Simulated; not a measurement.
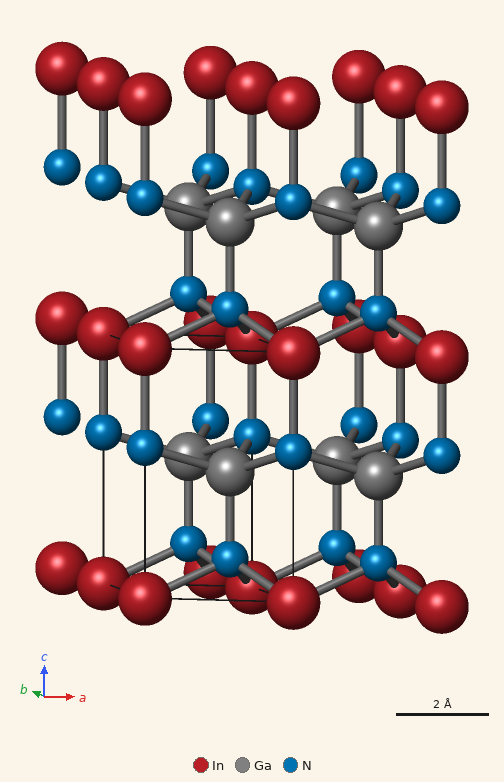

**Figure 1.** The structure as given in the input (ball-and-stick view of the cell of the calculation, repeated 2 × 2 × 2, seen slightly off an axis). Near neighbours in the crystal (not all of them lie inside the picture): In has 4 N at 2.10 to 2.17 Å; Ga has 4 N at 1.92 to 2.02 Å; N has 1 Ga at 1.92 Å and 3 In at 2.10 Å; N has 3 Ga at 2.01 to 2.02 Å and 1 In at 2.17 Å.

# InGaN2: band-structure calculation (part 1 of 2)

System: InGaN2 (Cm, 4 atoms in the cell).
Method: DFT, HSE06, plane waves, PAW, no spin polarisation (unnamed code).

The structure derives from a Materials Project entry. The geometry comes from this level: r2SCAN (a point of a series of strains). It belongs to a series of runs on one base structure; here: uniaxial_y strain -1.2%. Figures and captions count atoms from 1; the log counts them from 0 in places.

### What the program printed
```
Warning: output.stress: scf.convergence.dr2_threshold = 1e-7 eV (the SCF's general default) is looser than the 4e-10 eV advised for a printed stress (1e-10 eV for each atom of the cell: 4). What an SCF threshold leaves in a stress goes as its square root, and in the free energy as the threshold itself, and one threshold admits the most on a small cell: of the crystals measured, under no hybrid functional and no lock of the moments, on runs that ended without the residual-converged pass, on stresses that held no estimate of that error, the worst erred by over 100 MPa in a component at 1e-7 eV an atom and by under 5 at 1e-10. Set scf.convergence.dr2_threshold to 4e-10 eV or tighter. The threshold is an SCF's pass mark: one that does not reach it within its budget of iterations ends unconverged, or closes short of it on a stop that the run arms, and scf.convergence.dr2_threshold's page says what that costs each kind of run
Warning: output.stress: scf.exx.energy_threshold = 1e-6 eV is looser than the 4e-8 eV advised for a stress under a hybrid functional (1e-8 eV for each atom of the cell: 4). Every SCF of the exchange loop can meet its threshold on dr2 while the loop round them stops early: no threshold on dr2 bounds what that leaves in the stress. Set scf.exx.energy_threshold to 4e-8 eV or tighter. The threshold is the loop's pass mark: a loop that does not reach it within its budget of cycles ends unconverged, and scf.exx.energy_threshold's page has the law
scf.n_extra_bands = 5 over 18 filled bands (N_el = 36.0): the run solves 23 bands
Engine: dft, x86_64-unknown-linux-gnu
Pseudopotentials: kind: paw
Pseudopotential: In, paw, valence charge 13, recommended cutoff 420 eV (normal), In.paw
Pseudopotential: Ga, paw, valence charge 13, recommended cutoff 420 eV (normal), Ga.paw
Pseudopotential: N, paw, valence charge 5, recommended cutoff 420 eV (normal), N.paw
Functional definition: HSE06
  parameter a = 0.25
  parameter omega = 0.11/bohr
  exchange = pbe_x - a*pbe_x_sr(omega) + a*exact_x_sr(omega)
  correlation = pbe_c
davidson cushion auto → on  (no smearing: the cushion is to keep the highest requested band from converging to the state above it; pin scf.eigensolver.cushion to override)
Crystal: 4 atoms, lattice volume = 53.167 Å³
Basis set: ecut = 420 eV, 1063 PW (Γ), exchange–correlation on 48×48×80 points (8 copies of the dense FFT grid, shifted against one another)
Bands: 23, of which v1, the nominal top of the filled ones, is band 18 counted from 1 (17 counted from 0)
Symmetry: 2 space group operations
Space group: Cm (ITA 8), of the structure as read, at distance tolerance 3.8e-5 Å
k-points: 47 of 144 (time reversal used)
Non-local potential: In, projectors of the file, l = 0: 2, l = 1: 2, l = 2: 2, l = 3: 2
Non-local potential: Ga, projectors of the file, l = 0: 2, l = 1: 2, l = 2: 3, l = 3: 1
Non-local potential: N, projectors of the file, l = 0: 2, l = 1: 2, l = 2: 1
PAW form: soft (Blöchl's): semilocal exchange-correlation on the pseudo side does not see the compensation charge
PAW frozen core: In, regenerated for the run's functional, and the local potential with it (the file was generated under x = pbe(κ = 0.804, μ = 0.2195149727645171), c = pbe(β = 0.06672455060314922))
PAW frozen core: Ga, regenerated for the run's functional, and the local potential with it (the file was generated under x = pbe(κ = 0.804, μ = 0.2195149727645171), c = pbe(β = 0.06672455060314922))
PAW frozen core: N, regenerated for the run's functional, and the local potential with it (the file was generated under x = pbe(κ = 0.804, μ = 0.2195149727645171), c = pbe(β = 0.06672455060314922))
PAW one-centre angular grid: In, 590 points (default); XC on 64 Gauss nodes
PAW one-centre angular grid: Ga, 590 points (default); XC on 64 Gauss nodes
PAW one-centre angular grid: N, 110 points (default); XC on 64 Gauss nodes
Initial density: superposition of atomic densities (neutral atoms: chi_scale 0, normalization atom), corrected by the library's trained network
Initial wavefunctions: pseudopotential atomic-orbital guess
Functional: x = pbe(κ = 0.804, μ = 0.2195149727645171), c = pbe(β = 0.06672455060314922), warm-up for x = pbe(κ = 0.804, μ = 0.2195149727645171) + 0.25 (exact − pbe) at short range (hse, ω = 0.20786987370883472 Å⁻¹), c = pbe(β = 0.06672455060314922); HSE06 as pw.x's `hse` composes it (authors' and Libxc's form: `xc: wpbeh`)
SCF iter   1: F=—  HF=-10149.191470 eV  |F-HF|=—  |Δ(HF+E_count)|=         —  Δρ=2.28e-3  dr2=3.23e-3  ethr=1.77e-3  ⟨swp⟩=7.6  Hψ=5114  notcnv=0
preconditioner: auto → none  [insulator: Δε(μ)=0.348 eV  Ē_g=16.253 eV  n_scr=22 (ndim 8)  ℏωp=30.6 eV  f_vac=0.009]
SCF iter   2: F=—  HF=-10149.192557 eV  |F-HF|=—  |Δ(HF+E_count)|=   1.09e-3  Δρ=1.56e-3  dr2=1.64e-3  ethr=8.98e-6  ⟨swp⟩=4.9  Hψ=3837  notcnv=0
iter 3 solved again at ethr=3.23e-7 eV; its pass at ethr=4.57e-6 eV (dr2=1.16e-4 eV) is discarded
SCF iter   3: F=—  HF=-10149.192257 eV  |F-HF|=—  |Δ(HF+E_count)|=   3.00e-4  Δρ=5.57e-4  dr2=1.15e-4  ethr=3.23e-7  ⟨swp⟩=2.1  Hψ=5127  notcnv=0
SCF iter   4: F=—  HF=-10149.192311 eV  |F-HF|=—  |Δ(HF+E_count)|=   5.40e-5  Δρ=2.36e-4  dr2=2.41e-5  ethr=3.21e-7  ⟨swp⟩=3.0  Hψ=2801  notcnv=0
SCF iter   5: F=-10149.192331 eV  HF=-10149.192329 eV  |F-HF|=1.95e-6  |Δ(HF+E_count)|=   1.80e-5  Δρ=7.50e-5  dr2=1.59e-6  ethr=6.69e-8  ⟨swp⟩=3.0  Hψ=2923  notcnv=0
SCF 1 stopped early in 5 iterations: F = -10149.192331 eV  dr2 = 1.59e-6
  greatest PAW one-centre occupation: 0.995 electrons in one spin orbital (limit 2), on the Ga atom at site 1 (counted from 0), in its partial waves of l = 2
Initial density: handed on by an earlier stage of this run
Initial wavefunctions: those handed on with the density
Functional: x = pbe(κ = 0.804, μ = 0.2195149727645171) + 0.25 (exact − pbe) at short range (hse, ω = 0.20786987370883472 Å⁻¹), c = pbe(β = 0.06672455060314922); HSE06 as pw.x's `hse` composes it (authors' and Libxc's form: `xc: wpbeh`)
Exchange kernel: α = 0.2500, screened, ω = 0.2079 Å⁻¹, Wigner–Seitz truncation, v(0) = 1045.2722 eV·Å³, q-mesh 6×6×4, nearest image of the exchange supercell L = 19.98 Å, pair-density grid 20×20×27, without the augmentation charges, whose exchange is taken in its separable form by FFT convolution over the k-point mesh (sized by the pseudopotential files, 20×20×40 at the most), smooth part of the exact exchange by density-matrix convolution
Frozen-core exchange: fock
SCF iter   1: F=—  HF=-10153.500505 eV  |F-HF|=—  |Δ(HF+E_count)|=         —  Δρ=1.35e-2  dr2=4.55e-2  ethr=4.40e-8  ⟨swp⟩=10.3  Hψ=8110  notcnv=0
preconditioner: auto → none  [insulator: Δε(μ)=1.366 eV  Ē_g=18.983 eV  n_scr=22 (ndim 8)  ℏωp=30.6 eV  f_vac=0.009]
SCF iter   2: F=—  HF=-10153.482331 eV  |F-HF|=—  |Δ(HF+E_count)|=   1.82e-2  Δρ=4.04e-3  dr2=6.51e-3  ethr=4.40e-8  ⟨swp⟩=6.5  Hψ=5916  notcnv=0
SCF iter   3: F=—  HF=-10153.497647 eV  |F-HF|=—  |Δ(HF+E_count)|=   1.53e-2  Δρ=3.45e-3  dr2=3.19e-3  ethr=4.40e-8  ⟨swp⟩=6.1  Hψ=5687  notcnv=0
SCF iter   4: F=—  HF=-10153.496980 eV  |F-HF|=—  |Δ(HF+E_count)|=   6.67e-4  Δρ=1.12e-3  dr2=2.95e-4  ethr=4.40e-8  ⟨swp⟩=5.0  Hψ=4673  notcnv=0
SCF iter   5: F=—  HF=-10153.497263 eV  |F-HF|=—  |Δ(HF+E_count)|=   2.82e-4  Δρ=6.28e-4  dr2=2.44e-4  ethr=4.40e-8  ⟨swp⟩=4.9  Hψ=4194  notcnv=0
SCF iter   6: F=—  HF=-10153.497215 eV  |F-HF|=—  |Δ(HF+E_count)|=   4.79e-5  Δρ=2.85e-4  dr2=6.87e-5  ethr=4.40e-8  ⟨swp⟩=4.6  Hψ=4338  notcnv=0
SCF iter   7: F=-10153.497196 eV  HF=-10153.497198 eV  |F-HF|=2.02e-6  |Δ(HF+E_count)|=   1.64e-5  Δρ=5.78e-5  dr2=3.93e-6  ethr=4.40e-8  ⟨swp⟩=3.8  Hψ=2966  notcnv=0
SCF 2 stopped early in 7 iterations: F = -10153.497196 eV  dr2 = 3.93e-6
  Residual-converged pass: ⟨swp⟩=4.0  Hψ=3248  notcnv=0  max |occ|·‖R‖ = 6.5e-6 eV (tolerance 6.7e-6 eV)  dr2=3.83e-6  dr2_onsite=6.03e-8  max |Δocc| = 0.0e0
  greatest PAW one-centre occupation: 0.996 electrons in one spin orbital (limit 2), on the Ga atom at site 1 (counted from 0), in its partial waves of l = 2
hybrid outer 1: dexx = +1.744e-2 eV, tail = 4.62e-5 eV
Exchange kernel: α = 0.2500, screened, ω = 0.2079 Å⁻¹, Wigner–Seitz truncation, v(0) = 1045.2722 eV·Å³, q-mesh 6×6×4, nearest image of the exchange supercell L = 19.98 Å, pair-density grid 20×20×27, without the augmentation charges, whose exchange is taken in its separable form by FFT convolution over the k-point mesh (sized by the pseudopotential files, 20×20×40 at the most), smooth part of the exact exchange by density-matrix convolution
Frozen-core exchange: fock
SCF iter   1: F=—  HF=-10153.496702 eV  |F-HF|=—  |Δ(HF+E_count)|=         —  Δρ=5.71e-5  dr2=1.55e-6  ethr=6.42e-7  ⟨swp⟩=3.3  Hψ=2635  notcnv=0
preconditioner: auto → none  [insulator: Δε(μ)=1.416 eV  Ē_g=18.882 eV  n_scr=22 (ndim 8)  ℏωp=30.6 eV  f_vac=0.011]
SCF iter   2: F=—  HF=-10153.496704 eV  |F-HF|=—  |Δ(HF+E_count)|=   1.42e-6  Δρ=2.41e-5  dr2=3.74e-7  ethr=3.80e-9  ⟨swp⟩=4.5  Hψ=4125  notcnv=0  defer=1
SCF iter   3: F=—  HF=-10153.496704 eV  |F-HF|=—  |Δ(HF+E_count)|=   6.24e-8  Δρ=5.54e-6  dr2=1.26e-8  ethr=8.20e-10  ⟨swp⟩=3.0  Hψ=2688  notcnv=0
SCF iter   4: F=—  HF=-10153.496704 eV  |F-HF|=—  |Δ(HF+E_count)|=   7.24e-8  Δρ=5.33e-6  dr2=1.65e-8  ethr=1.63e-11  ⟨swp⟩=5.2  Hψ=4303  notcnv=0  defer=22
SCF iter   5: F=-10153.496704 eV  HF=-10153.496704 eV  |F-HF|=7.28e-11  |Δ(HF+E_count)|=   4.36e-9  Δρ=5.05e-7  dr2=1.58e-10  ethr=1.63e-11  ⟨swp⟩=3.5  Hψ=3263  notcnv=0
SCF 3 converged in 5 iterations: F = -10153.496704 eV  dr2 = 1.58e-10
  Residual-converged pass: ⟨swp⟩=3.1  Hψ=2771  notcnv=0  max |occ|·‖R‖ = 5.1e-7 eV (tolerance 5.2e-7 eV)  dr2=1.49e-10  dr2_onsite=2.24e-11  max |Δocc| = 0.0e0
```

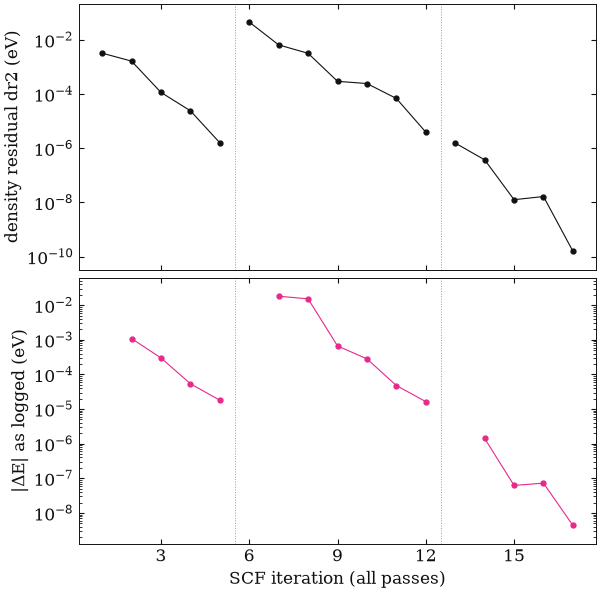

**Figure 2.** Convergence of the self-consistent field: density residual dr2 and size of the energy change against the SCF iteration. The run starts with a semilocal functional; after that each stretch between dotted lines is one SCF of the hybrid functional between two exact rebuilds of the exchange operator by the outer loop. Early passes are stopped at a loose threshold. The passes take 5, 7 and 5 iterations.

```
hybrid outer 2: dexx = +7.541e-7 eV, tail = 1.57e-8 eV, Δε = 2.45e-3 eV (about 5.20e-5 eV left of the loop's levels), ΔF = 4.38e-3 eV/Å (tail 5.19e-4)
NSCF: frozen V_eff on 6 k-points
hybrid SCF converged: 2 outer / 12 inner (+5 warm-up), last move |dexx| = 7.54e-7 eV, tail = 1.57e-8 eV
Stability not checked: this state was not tested for a lower state beside it, because the functional holds exact exchange (a hybrid, or Hartree-Fock), whose exchange loop this test does not read (fock_operator; see scf.lower_state_search)
Free energy (F): -10153.496704 eV
Frozen-core exchange: fock
Harris-Foulkes:  -10153.496704 eV  (|F-HF|=7.28e-11)
Internal energy: -10153.496704 eV  (E = F + TS)
E sigma→0 (E₀):  -10153.496704 eV
Fermi energy:    9.193452 eV
--- Per-component energies (eV) ---
  E_band       = -74.531601
  E_kinetic    = 621.416467
  E_local      = -3243.177332  (includes V_loc(G=0)·N_el)
  E_nonlocal   = 889.528824
  E_hartree    = 1407.110104
  E_xc         = -322.029473
  E_vxc        = -246.530059  (∫ρ·V_xc dr)
  E_exx        = -107.856090  (= α·E_x^exact, valence–valence)
  E_paw        = -6386.683049  (= ΣΔE_a)
  E_vpaw       = -694.277605  (= ΣTr[D̂ρ^β])
  E_aug_tail   = 0.000118  (compensation charges beyond the density's cutoff)
  E_ewald      = -3012.385454
  E_core_change = 0.579181  (= ΣΔE_core)
  E_smearing   = -0.000000  (= −TS)
  E_closure    = -0.000001  (closes the sum)
  Σ components = -10153.496704   (vs F -10153.496704, Δ=1.82e-12)
--- Forces (eV/Å), atoms counted from 1 ---
  atom   1  In    -0.00000000    -0.00038601     0.06799426
  atom   2  Ga    -0.00000000    -0.00198880     0.01019866
  atom   3  N      0.00000000     0.00041446    -0.18669333
  atom   4  N      0.00000000     0.00195451     0.10852666
  max |Σ_I F_I| component: 2.63e-5 eV/Å
--- Stress (GPa, compression-positive) ---
        0.537213       0.000000       0.000000
        0.000000       2.400475       0.004221
        0.000000       0.004221       0.017594
  P = ⅓ Tr σ = 0.9851 GPa (9.851 kbar)
--- Band table (eV; the first three rows and the last of 47) ---
  k-point 0: bands = ["-7.8051", "-7.7239", "-6.8369", "-6.8320", "-6.6563", "-6.6539", "-6.3759", "-5.7291", "-5.7088", "-5.2753", "-5.2739", "-4.0420", "1.9969", "7.8234", "7.8981", "8.8327", "9.1424", "9.1935", "10.6097", "13.8925", "18.2060", "19.7589", "19.9307"]
  k-point 1: bands = ["-7.7587", "-7.6838", "-6.8372", "-6.8323", "-6.6571", "-6.6547", "-6.2402", "-5.7276", "-5.7074", "-5.2766", "-5.2751", "-4.5728", "2.9452", "7.2970", "7.9402", "8.0098", "9.0119", "9.0699", "11.9153", "13.8725", "17.7243", "19.7744", "19.9369"]
```

The HSE06 single point behind this (4 atoms in its input) needed 7 min on 4 threads of Intel Xeon at 2.5 GHz (Skylake/Cascade Lake), with a peak memory of 2.3 GiB. Command: `dft run input.yaml --threads 4 --pin off --max-ram 4608MiB --backend cpu --events-out ev --progress --plain --runs-dir out`. The host was shared with other jobs. The unnamed code was a development build.
